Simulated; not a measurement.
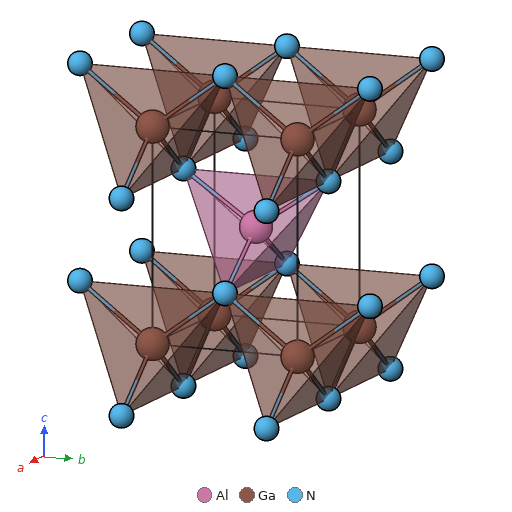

System: substitution (removed Al, added Ga) in AlGaN₂. The picture shows the cell.

The given structure:
```
CELL_PARAMETERS angstrom
3.16830 0.00000 0.00000
0.00000 3.16830 0.00000
0.00000 0.00000 4.46310
ATOMIC_POSITIONS crystal
Al 0.50000 0.50000 0.50000
Ga 0.00000 0.00000 0.00000
N 0.50000 0.00000 0.73830
N 0.00000 0.50000 0.26170
```

Computed with an electronic-structure code: charge states of a point defect in a periodic supercell, each relaxed, energies over the elements' standard states with the Fermi level at the host's valence band top, point-charge and potential alignment terms added, no band filling term, levels over that top; plane waves with PAW datasets; energies extrapolated to zero smearing. Level: PBE, allowed.

host atoms in supercell 32; wave cutoff 420 eV; k mesh 2×2×2; occupations Gaussian; smearing width 0.01 eV; k shift (0.5, 0.5, 0.5) (mesh steps); start displacement 0 Å; defect kind substitution; removed element Al; added element Ga; defect place (0.5, 0.5, 0.5) (fraction of the host cell vector); host gap 2.645 eV; static dielectric xx yy zz (9.62, 9.62, 9.67).

Describe the result: the formation energy of each charge state against the Fermi level.

Of the charges run, 0 is the lowest at every Fermi level in the gap, so no transition level between them lies inside it. Of the charges run, the lowest is 0 at the valence band top, 0 at mid-gap and 0 at the conduction band bottom, 2.65 eV higher. With the Fermi level at mid-gap the formation energy is 1.8 eV against the elements' standard states.

```csv
charge,formation energy with the Fermi level at the valence band top (eV)
+1,2.42
0,1.83
-1,5.87
```

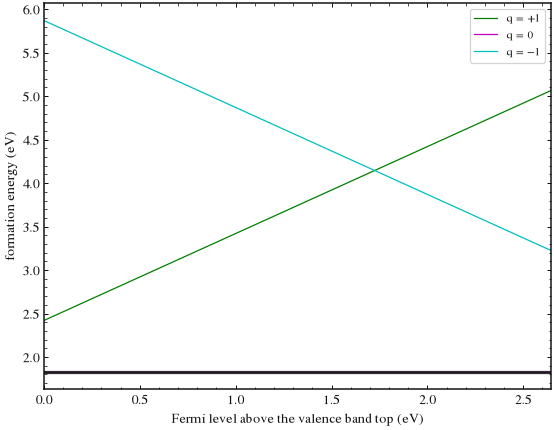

The thick line follows the lowest charge state; the axis spans the host's computed gap.

Keep in mind: charged cell in a neutralising background; coarse k mesh; fractional moment from partly filled bands; narrow smearing for a metal; potential alignment in doubt; small supercell; symmetry that the supercell leaves at the site kept.

Wall-clock times with 32 atoms in the input: PBE single point, 12 s on 4 threads of Arm Neoverse N1; PBE relaxation (3 runs), 30 to 65 s each on 4 threads of Arm Neoverse V1. Launch command: `dft run input.yaml --threads 4 --pin off --max-ram 6144MiB --backend cpu --events-out ev --progress --plain --runs-dir out`. The times give a sense of scale, and aren't a controlled comparison. The machines were shared, so the times are rough. The program was a development build.
